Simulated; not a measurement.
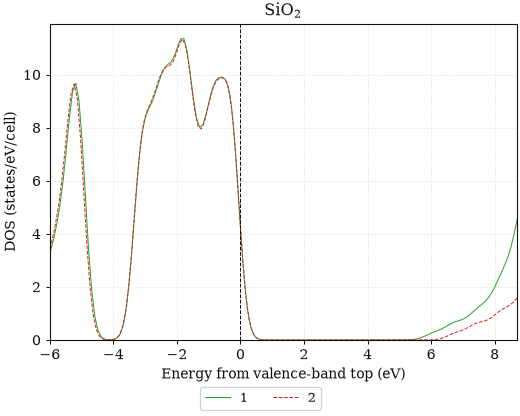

Total densities of states of SiO₂, space group Fddd (No. 70), 12 atoms in the primitive cell (a = 8.74 Å, b = 7.73 Å, c = 5.27 Å, α = 82.15°, β = 61.16°, γ = 36.69°), by two methods on the same cell. The DOS curves are built from the levels of the k mesh with Gaussians 0.55 eV wide, which also blur the band edges; ripples of that width can come from the mesh. Each is counted from its own valence-band top.

> Which curve is which? The methods: PBEsol, r2SCAN.

1 is PBEsol; 2 is r2SCAN. PBEsol gives a gap of 5.69 eV and r2SCAN gives a gap of 6.39 eV.

Settings. PBEsol: built-in PAW, no spin polarisation, no spin-orbit coupling, 7×7×7 k mesh, 420 eV cutoff, Fermi-Dirac smearing of 0.05 eV. r2SCAN: built-in PAW, no spin polarisation, no spin-orbit coupling, 7×7×7 k mesh, 500 eV cutoff, Fermi-Dirac smearing of 0.05 eV.

Gaps are the smallest over all k points computed. The PAW data sets were made with another functional. LDA, GGA and most meta-GGA functionals understate gaps. The usual form of SiO2 is α-quartz.

Wall-clock times with 12 atoms in the input: PBEsol band structure, 30 s; r2SCAN band structure, 42 s. They ran on 4 threads of Arm Neoverse V2. The times give a sense of scale, and aren't a controlled comparison. The hosts were shared, so the times are rough. The program was a development build.
